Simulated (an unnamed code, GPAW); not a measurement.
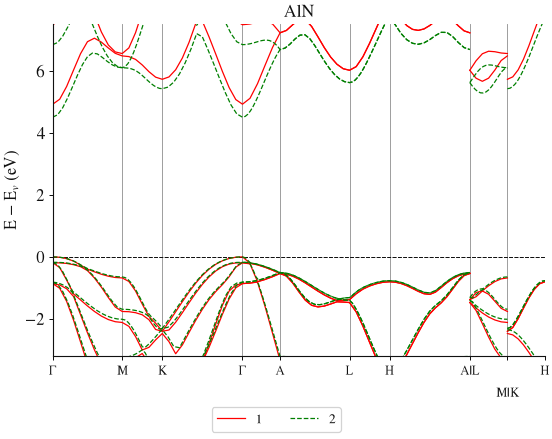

Band structures of wurtzite AlN, space group P6_3mc (No. 186), 4 atoms in the cell (a = 3.113 Å, c = 4.981 Å (hexagonal axes)), by two methods on the same cell. Each is counted from its own valence-band top.

Question: Which curve is which? The methods: BLYP (unnamed code), rSCAN (GPAW).

Answer: 1 is rSCAN (GPAW); 2 is BLYP (unnamed code). rSCAN (GPAW) gives a gap of 4.93 eV along the path and BLYP (unnamed code) gives a gap of 4.51 eV along the path.

Settings. rSCAN (GPAW): GPAW PAW data sets (gpaw-data 1.2.1), no spin polarisation, no spin-orbit coupling, 7×7×4 k mesh, 800 eV cutoff, Fermi-Dirac smearing of 0.05 eV (GPAW). BLYP (unnamed code): unnamed-code PAW, no spin polarisation, no spin-orbit coupling, 10×10×6 k mesh, 420 eV cutoff, Fermi-Dirac smearing of 0.05 eV (unnamed code).

The two runs differ in program as well. The cell is at 7 GPa in BLYP (unnamed code) and −1 GPa in rSCAN (GPAW). The PAW data sets were made with another functional. LDA, GGA and most meta-GGA functionals understate gaps.

Wall times with 4 atoms in the input: BLYP band structure in the unnamed code, 11 s on 2 threads of Intel Xeon at 2.5 GHz (Skylake/Cascade Lake). Each time covers all that its run computed. The hosts were shared with other jobs. The unnamed code was a development build.
